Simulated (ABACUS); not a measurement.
## ZrS₂: single-point calculation at one volume of an equation of state (part 1 of 2)

The run: single-point calculation at one volume of an equation of state of ZrS₂ (P-3m1, 3 atoms in the cell). Method and program: Kohn-Sham DFT of a periodic cell, r2SCAN, SG15 ONCV 1.2 PBE, no spin polarisation (ABACUS 3.10.1).

The structure derives from a Materials Project entry. It belongs to a series of runs on one base structure; here: volume scaled by 1.06.

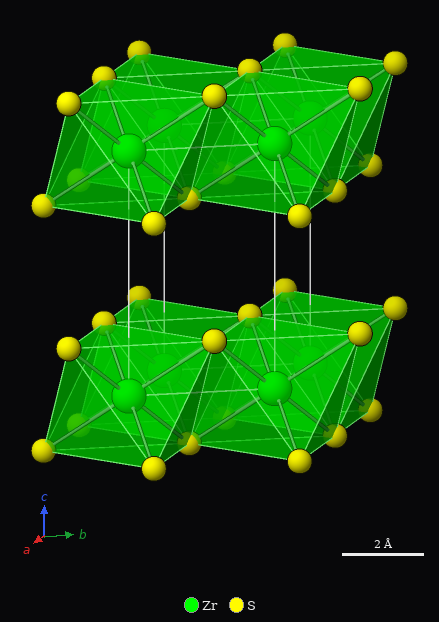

*The structure (polyhedral view of the cell of the calculation, seen slightly off an axis; polyhedra are completed across the faces of the cell).*

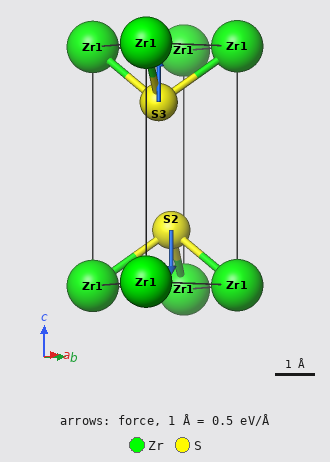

*Forces on the atoms as blue arrows (ball-and-stick view of the cell of the calculation, seen at an oblique angle; atoms are numbered from 1 in the order of the input).*

The largest act on S2, S3 (0.59 eV/Å). The geometry is not a stationary point of this energy.

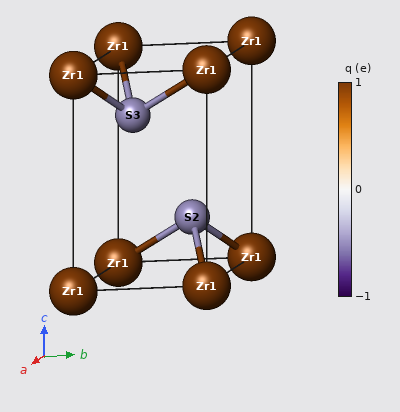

*Mulliken charges, as the colour of each atom (ball-and-stick view of the cell of the calculation, seen slightly off an axis; atoms are numbered from 1 in the order of the input).*

By element: Zr +1.00 and S −0.50 e.

The input that produced these results follows, with the program's output.

### Input
```python
"""ABACUS run from a structure file: ASE reads it, the script writes STRU, KPT and INPUT."""
import re
import subprocess
from ase.io import read
from ase.units import Bohr

atoms = read("POSCAR")
atoms = atoms[(-atoms.numbers).argsort(kind="stable")]  # ABACUS lists atoms element by element
pseudo = {'Zr': 'Zr_ONCV_PBE-1.2.upf', 'S': 'S_ONCV_PBE-1.2.upf'}
orbital = {'Zr': 'Zr_confined-atom_8au_3s2p2d1f.orb', 'S': 'S_confined-atom_7au_2s2p1d.orb'}
magmoms = None
kmesh = [6, 6, 4]
params = {
    'suffix': 'ZrS2',
    'calculation': 'scf',
    'basis_type': 'lcao',
    'pseudo_dir': './',
    'orbital_dir': './',
    'symmetry': 1,
    'dft_functional': 'MGGA_X_R2SCAN+MGGA_C_R2SCAN',
    'ecutwfc': 100,
    'pseudo_rcut': 10,
    'nspin': 1,
    'nbands': 16,
    'ks_solver': 'genelpa',
    'smearing_method': 'fd',
    'smearing_sigma': 0.00367493,
    'scf_thr': 1e-07,
    'scf_nmax': 100,
    'mixing_type': 'broyden',
    'mixing_beta': 0.7,
    'cal_force': 1,
    'cal_stress': 1,
    'mixing_tau': 1,
    'out_mul': 1,
}

symbols = atoms.get_chemical_symbols()
elements = list(dict.fromkeys(symbols))
lines = ["ATOMIC_SPECIES"] + [f"{e} {atoms.get_masses()[symbols.index(e)]:.4f} {pseudo[e]}" for e in elements]
if orbital:
    lines += ["", "NUMERICAL_ORBITAL"] + [orbital[e] for e in elements]
lines += ["", "LATTICE_CONSTANT", f"{1 / Bohr:.10f}", "", "LATTICE_VECTORS"]
lines += [" ".join(f"{x:.10f}" for x in v) for v in atoms.cell]
lines += ["", "ATOMIC_POSITIONS", "Direct"]
for e in elements:
    lines += ["", e, "0.0", str(symbols.count(e))]
    for i, p in enumerate(atoms.get_scaled_positions(wrap=False)):
        if symbols[i] == e:
            mag = "" if magmoms is None else " mag " + " ".join(str(x) for x in (magmoms[i] if isinstance(magmoms[i], list) else [magmoms[i]]))
            lines.append(" ".join(f"{x:.10f}" for x in p) + " 1 1 1" + mag)
open("STRU", "w").write("\n".join(lines) + "\n")
open("KPT", "w").write("K_POINTS\n0\nGamma\n%d %d %d 0 0 0\n" % tuple(kmesh))
open("INPUT", "w").write("INPUT_PARAMETERS\n" + "".join(f"{k:<20s}{v}\n" for k, v in params.items()))

done = subprocess.run(['mpirun', '-np', '4', 'abacus'])
if done.returncode:
    raise SystemExit(done.returncode)
log = open("OUT.ZrS2/running_scf.log").read()
print("final energy (eV):", re.findall(r"FINAL_ETOT_IS (\S+)", log))
```

### File POSCAR
```
ZrS2
1.0
    3.7637809802      0.0000000000      0.0000000000
   -1.8818904901      3.2595299432      0.0000000000
    0.0000000000      0.0000000000      6.1595595806
Zr S
1 2
Direct
    0.0000000000      0.0000000000      0.0000000000
    0.3333333333      0.6666666667      0.2379099700
    0.6666666667      0.3333333333      0.7620900300
```

### File INPUT
```
INPUT_PARAMETERS
suffix              ZrS2
calculation         scf
basis_type          lcao
pseudo_dir          ./
orbital_dir         ./
symmetry            1
dft_functional      MGGA_X_R2SCAN+MGGA_C_R2SCAN
ecutwfc             100
pseudo_rcut         10
nspin               1
nbands              16
ks_solver           genelpa
smearing_method     fd
smearing_sigma      0.00367493
scf_thr             1e-07
scf_nmax            100
mixing_type         broyden
mixing_beta         0.7
cal_force           1
cal_stress          1
mixing_tau          1
out_mul             1
```

### File STRU
```
ATOMIC_SPECIES
Zr 91.2240 Zr_ONCV_PBE-1.2.upf
S 32.0600 S_ONCV_PBE-1.2.upf

NUMERICAL_ORBITAL
Zr_confined-atom_8au_3s2p2d1f.orb
S_confined-atom_7au_2s2p1d.orb

LATTICE_CONSTANT
1.8897261258

LATTICE_VECTORS
3.7637809802 0.0000000000 0.0000000000
-1.8818904901 3.2595299432 0.0000000000
0.0000000000 0.0000000000 6.1595595806

ATOMIC_POSITIONS
Direct

Zr
0.0
1
0.0000000000 0.0000000000 0.0000000000 1 1 1

S
0.0
2
0.3333333333 0.6666666667 0.2379099700 1 1 1
0.6666666667 0.3333333333 0.7620900300 1 1 1
```

### File KPT
```
K_POINTS
0
Gamma
6 6 4 0 0 0
```

Launch command:
```bash
OMP_NUM_THREADS=1 python run_abacus.py > log
```

### Output
```
ABACUS v3.10.1

               Atomic-orbital Based Ab-initio Computation at UStc

 ------------------------------------------------------------------------------------

 READING GENERAL INFORMATION
                           global_out_dir = OUT.ZrS2/
                           global_in_card = INPUT
                               pseudo_dir = ./
                              orbital_dir = ./
                                    DSIZE = 4
                                    GSIZE = 1

 READING UNITCELL INFORMATION
                                    ntype = 2
                  lattice constant (Bohr) = 1.88973
              lattice constant (Angstrom) = 1

 READING ATOM TYPE 1
                               atom label = Zr
                      L=0, number of zeta = 3
                      L=1, number of zeta = 2
                      L=2, number of zeta = 2
                      L=3, number of zeta = 1
             number of atom for this type = 1

 READING ATOM TYPE 2
                               atom label = S
                      L=0, number of zeta = 2
                      L=1, number of zeta = 2
                      L=2, number of zeta = 1
             number of atom for this type = 2

                        TOTAL ATOM NUMBER = 3
DIRECT COORDINATES
    atom                   x                   y                   z     mag                  vx                  vy                  vz
taud_Zr1            0.0000000000        0.0000000000        0.0000000000  0.0000        0.0000000000        0.0000000000        0.0000000000
taud_S1            0.3333333333        0.6666666667        0.2379099700  0.0000        0.0000000000        0.0000000000        0.0000000000
taud_S2            0.6666666667        0.3333333333        0.7620900300  0.0000        0.0000000000        0.0000000000        0.0000000000

                          Volume (Bohr^3) = 509.948
                             Volume (A^3) = 75.5664

 Lattice vectors: (Cartesian coordinate: in unit of a_0)
             +3.76378                  +0                  +0
             -1.88189            +3.25953                  +0
                   +0                  +0            +6.15956
 Reciprocal vectors: (Cartesian coordinate: in unit of 2 pi/a_0)
             +0.26569           +0.153396                  -0
                   -0           +0.306793                  -0
                   +0                  -0           +0.162349
 The esolver type has been set to : ksdft_lcao

                PAO radial cut off (Bohr) = 10

 Read in pseudopotential file is Zr_ONCV_PBE-1.2.upf
                     pseudopotential type = NC
          exchange-correlation functional = PBE
                 nonlocal core correction = 0
                        valence electrons = 12
                                     lmax = 2
                           number of zeta = 0
                     number of projectors = 6
                           L of projector = 0
                           L of projector = 0
                           L of projector = 1
                           L of projector = 1
                           L of projector = 2
                           L of projector = 2
 XC functional updated to : MGGA_X_R2SCAN+MGGA_C_R2SCAN
          exchange-correlation functional = MGGA_X_R2SCAN+MGGA_C_R2SCAN
                PAO radial cut off (Bohr) = 10

 Read in pseudopotential file is S_ONCV_PBE-1.2.upf
                     pseudopotential type = NC
          exchange-correlation functional = PBE
                 nonlocal core correction = 0
                        valence electrons = 6
                                     lmax = 1
                           number of zeta = 0
                     number of projectors = 4
                           L of projector = 0
                           L of projector = 0
                           L of projector = 1
                           L of projector = 1
 XC functional updated to : MGGA_X_R2SCAN+MGGA_C_R2SCAN
          exchange-correlation functional = MGGA_X_R2SCAN+MGGA_C_R2SCAN
     initial pseudo atomic orbital number = 0

 SETUP THE ELECTRONS NUMBER
            electron number of element Zr = 12
      total electron number of element Zr = 12
             electron number of element S = 6
       total electron number of element S = 12
            AUTOSET number of electrons:  = 24
                           occupied bands = 12
                                   NLOCAL = 52
                                   NBANDS = 16
                                   NBANDS = 16
                                   NLOCAL = 52

%%%%%%%%%%%%%%%%%%%%%%%%%%%%%%%%%%%%%%%%%%%%%%%%%%%%%%%%%%%%%%%%%%%%%%%%%%%%%%%%%%%%%%%%%%%%%%%%%%%%%%%%%%
 Warning: the number of valence electrons in pseudopotential > 4 for Zr: [Kr] 4d2 5s2
 Pseudopotentials with additional electrons can yield (more) accurate outcomes, but may be less efficient.
 If you're confident that your chosen pseudopotential is appropriate, you can safely ignore this warning.
%%%%%%%%%%%%%%%%%%%%%%%%%%%%%%%%%%%%%%%%%%%%%%%%%%%%%%%%%%%%%%%%%%%%%%%%%%%%%%%%%%%%%%%%%%%%%%%%%%%%%%%%%%

 SETUP THE PLANE WAVE BASIS
 energy cutoff for charge/potential (unit:Ry) = 400
            fft grid for charge/potential = [ 45, 45, 75 ]
                        fft grid division = [ 5, 5, 5 ]
        big fft grid for charge/potential = [ 9, 9, 15 ]
                                     nbxx = 324
                                     nrxx = 40500

 SETUP PLANE WAVES FOR CHARGE/POTENTIAL
                    number of plane waves = 68979
                         number of sticks = 1393

 PARALLEL PW FOR CHARGE/POTENTIAL
     PROC   COLUMNS(POT)             PW
        1            348          17244
        2            349          17249
        3            348          17242
        4            348          17244
 --------------- sum -------------------
        4           1393          68979
                            number of |g| = 2767
                                  max |g| = 36.1772
                                  min |g| = 0.0941218

----------- Double Check Mixing Parameters Begin ------------
mixing_type: broyden
mixing_beta: 0.7
mixing_gg0: 1
mixing_gg0_min: 0.1
mixing_ndim: 8
----------- Double Check Mixing Parameters End ------------

 LATTICE VECTORS: (CARTESIAN COORDINATE: IN UNIT OF A0)
             +3.76378                  +0                  +0
             -1.88189            +3.25953                  +0
                   +0                  +0            +6.15956
                       right hand lattice = 1
                                   NORM_A = 3.76378
                                   NORM_B = 3.76378
                                   NORM_C = 6.15956
                           ALPHA (DEGREE) = 90
                           BETA  (DEGREE) = 90
                           GAMMA (DEGREE) = 120

 The lattice vectors have been changed (STRU_SIMPLE.cif)

(for optimal symmetric configuration:)
                             BRAVAIS TYPE = 4
                     BRAVAIS LATTICE NAME = 04. Hexagonal cell
                                    ibrav = 4
                                    IBRAV = 4
                                  BRAVAIS = HEXAGONAL CELL
                       LATTICE CONSTANT A = 3.76378
                                C/A RATIO = 1.63654
Original cell was already a primitive cell.
                        ROTATION MATRICES = 24
              PURE POINT GROUP OPERATIONS = 12
                   SPACE GROUP OPERATIONS = 12
                                       C2 = 3
                                       C3 = 2
                                       C4 = 0
                                       C6 = 0
                                       S1 = 3
                                       S3 = 0
                                       S4 = 0
                                       S6 = 2
                              POINT GROUP = D_3d
                                       C2 = 3
                                       C3 = 2
                                       C4 = 0
                                       C6 = 0
                                       S1 = 3
                                       S3 = 0
                                       S4 = 0
                                       S6 = 2
               POINT GROUP IN SPACE GROUP = D_3d

 SETUP K-POINTS
                                    nspin = 1
                   Input type of k points = Monkhorst-Pack(Gamma)
                                   nkstot = 144
                       right hand lattice = 1
(for reciprocal lattice: )
                             BRAVAIS TYPE = 4
                     BRAVAIS LATTICE NAME = 04. Hexagonal cell
                                    ibrav = 4
                       right hand lattice = 1
(for k-lattice: )
                             BRAVAIS TYPE = 4
                     BRAVAIS LATTICE NAME = 04. Hexagonal cell
                                    ibrav = 4
                       right hand lattice = 1
                        ROTATION MATRICES = 24
                               nkstot_ibz = 24
K-POINTS REDUCTION ACCORDING TO SYMMETRY
     IBZ    DIRECT_X    DIRECT_Y    DIRECT_Z  WEIGHT  ibz2bz
       1  0.00000000  0.00000000  0.00000000  0.0069       0
       2 -0.16666667  0.16666667  0.00000000  0.0417       1
       3 -0.33333333  0.33333333  0.00000000  0.0417       2
       4  0.50000000  0.50000000  0.00000000  0.0208       3
       5 -0.16666667  0.33333333  0.00000000  0.0417       7
       6  0.50000000  0.33333333  0.00000000  0.0833       8
       7  0.33333333  0.33333333  0.00000000  0.0139      14
       8  0.00000000  0.00000000  0.25000000  0.0139      36
       9 -0.16666667  0.16666667  0.25000000  0.0417      37
      10 -0.33333333  0.33333333  0.25000000  0.0417      38
      11  0.50000000  0.50000000  0.25000000  0.0417      39
      12  0.33333333 -0.33333333  0.25000000  0.0417      40
      13  0.16666667 -0.16666667  0.25000000  0.0417      41
      14 -0.16666667  0.33333333  0.25000000  0.0833      43
      15  0.50000000  0.33333333  0.25000000  0.0833      44
      16  0.33333333  0.50000000  0.25000000  0.0833      45
      17  0.33333333  0.33333333  0.25000000  0.0278      50
      18  0.00000000  0.00000000  0.50000000  0.0069      72
      19 -0.16666667  0.16666667  0.50000000  0.0417      73
      20 -0.33333333  0.33333333  0.50000000  0.0417      74
      21  0.50000000  0.50000000  0.50000000  0.0208      75
      22 -0.16666667  0.33333333  0.50000000  0.0417      79
      23  0.50000000  0.33333333  0.50000000  0.0833      80
      24  0.33333333  0.33333333  0.50000000  0.0139      86

                               nkstot now = 24
[... K-POINTS DIRECT COORDINATES: 24 rows ...]

           k-point number in this process = 24
       minimum distributed K point number = 24
[... stars of the k points ...]

[... K-POINTS CARTESIAN COORDINATES: 24 rows ...]

[... K-POINTS DIRECT COORDINATES: 24 rows ...]

 SETUP PLANE WAVES FOR WAVE FUNCTIONS
     energy cutoff for wavefunc (unit:Ry) = 100
              fft grid for wave functions = [ 45, 45, 75 ]
                    number of plane waves = 11249
                         number of sticks = 421

 PARALLEL PW FOR WAVE FUNCTIONS
     PROC   COLUMNS(POT)             PW
        1            105           2811
        2            105           2811
        3            105           2811
        4            106           2816
 --------------- sum -------------------
        4            421          11249

 SET NONLOCAL PSEUDOPOTENTIAL PROJECTORS
 SET NONLOCAL PSEUDOPOTENTIAL PROJECTORS
 max number of nonlocal projetors among all species is 6

 -------------------------------------------
 SELF-CONSISTENT
 -------------------------------------------

 SETUP SEARCHING RADIUS FOR PROGRAM TO SEARCH ADJACENT ATOMS
                  longest orb rcut (Bohr) = 8
   longest nonlocal projector rcut (Bohr) = 2.54
                     search radius (Bohr) = 21.1
              searching radius is (Bohr)) = 21.1
         searching radius unit is (Bohr)) = 1.89
                         PeriodicBoundary = 1
                        Radius(unit:lat0) = 11.2
                                   glayer = [ 5, 5, 3 ]
                             glayer_minus = [ 4, 4, 2 ]

Find the coordinate range of the input atom(unit:lat0).
                                  min_tau = [ -22.6, -13, -12.3 ]
                                  max_tau = [ 24.5, 15.2, 17 ]
                                BoxNumber = [ 9, 9, 5 ]

 SETUP EXTENDED REAL SPACE GRID FOR GRID INTEGRATION
                          real space grid = [ 45, 45, 75 ]
                 big cell numbers in grid = [ 9, 9, 15 ]
             meshcell numbers in big cell = [ 5, 5, 5 ]
                        extended fft grid = [ 12, 12, 11 ]
                dimension of extened grid = [ 34, 34, 38 ]
                            UnitCellTotal = 75
              Atom number in sub-FFT-grid = 3
    Local orbitals number in sub-FFT-grid = 52
                                ParaV.nnr = 23832
                                 init_chg = atomic

 LCAO ALGORITHM --------------- ION=   1  ELEC=   1--------------------------------

 Density error is 0.117775616757
----------------------------------------------------------
     Energy           Rydberg                 eV
----------------------------------------------------------
 E_KohnSham     -136.0164800665      -1850.5991508079
 E_Harris       -139.8934896189      -1903.3485719216
 E_Fermi        0.4599012364         6.2572773321
----------------------------------------------------------

 LCAO ALGORITHM --------------- ION=   1  ELEC=   2--------------------------------

 Density error is 0.0790876334582
----------------------------------------------------------
     Energy           Rydberg                 eV
----------------------------------------------------------
 E_KohnSham     -136.1162719095      -1851.9568884870
 E_Harris       -132.6598818459      -1804.9302891107
 E_Fermi        0.4539614135         6.1764618957
```
